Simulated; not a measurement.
## Geometry relaxation, with input and output: ZrS

ZrS (slab, 4 atoms in the cell), set up with DFT, PBEsol, plane waves, PAW.

The structure derives from an entry of the Crystallography Open Database.

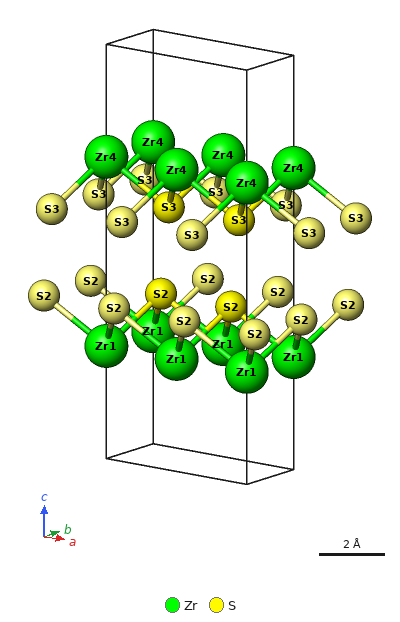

*The structure as given in the input (ball-and-stick view of the 2 × 1 repeat of the cell, with the vacuum cut short, seen slightly off an axis; neighbours outside the cell are drawn fainter; atoms are numbered from 1 in the order of the input).*

Near neighbours in the crystal (not all of them lie inside the picture): Zr has 3 S at 2.55 Å; S has 3 Zr at 2.55 Å.

Input
```yaml
crystal:
  lattice:
    - [3.6273863576, 0.0, 0.0]
    - [-1.8136931788, 3.141408735, 0.0]
    - [0.0, 0.0, 20.8807880325]
  atoms:
    - { symbol: Zr, position: [0.0, 0.0, 0.3591818464] }
    - { symbol: S, position: [0.3333333333, 0.6666666667, 0.4287699561] }
    - { symbol: S, position: [0.6666666667, 0.3333333333, 0.5712300439] }
    - { symbol: Zr, position: [0.0, 0.0, 0.6408181536] }
kpoints:
  mp_grid: { grid: [9, 9, 1] }
hamiltonian:
  xc: pbesol
  pseudopotentials: { kind: paw, source: jth }
scf:
  occupations: { method: gaussian, width: 0.05 }
output:
  forces: true
  eigenvalues: true
relax:
  adjacent_minimum: "off"
  f_tol: 0.02
  max_steps: 60
efield:
  axis: 3
  dipole_correction: true
  ramp_width: 0.04
```

Machine: 1 thread of AMD EPYC (Zen 5), 32 GiB of memory available, shared host.

Launched with:
```bash
dft run input.yaml --threads 1 --pin off --max-ram 2560MiB --backend cpu --events-out ev --progress --plain --runs-dir out
```

The program's output
```
Error: inconsistent input (hamiltonian.pseudopotentials.source, hamiltonian.xc, hamiltonian.pseudopotentials.xc_functional): this build's library has no table of `source: jth` for `kind: paw` and the PBEsol files: it has one for `kind: paw` and the PBE files, or for `kind: paw` and the LDA files. Leave `source` out
```

What the run reported

| quantity | value |
| --- | --- |
| outcome | refused by the program |

Diagnosis

Settings noted for this run: hamiltonian.pseudopotentials set to {"kind": "paw", "source": "jth"}; basis.ecutwfc removed. The program refused the input: “inconsistent input (hamiltonian.pseudopotentials.source, hamiltonian.xc, hamiltonian.pseudopotentials.xc_functional): this build's library has no table of `source: jth` for `kind: paw` and the PBEsol files: it has one for `kind: paw` and the PBE files, or for `kind: paw` and the LDA files. Leave `source` out”
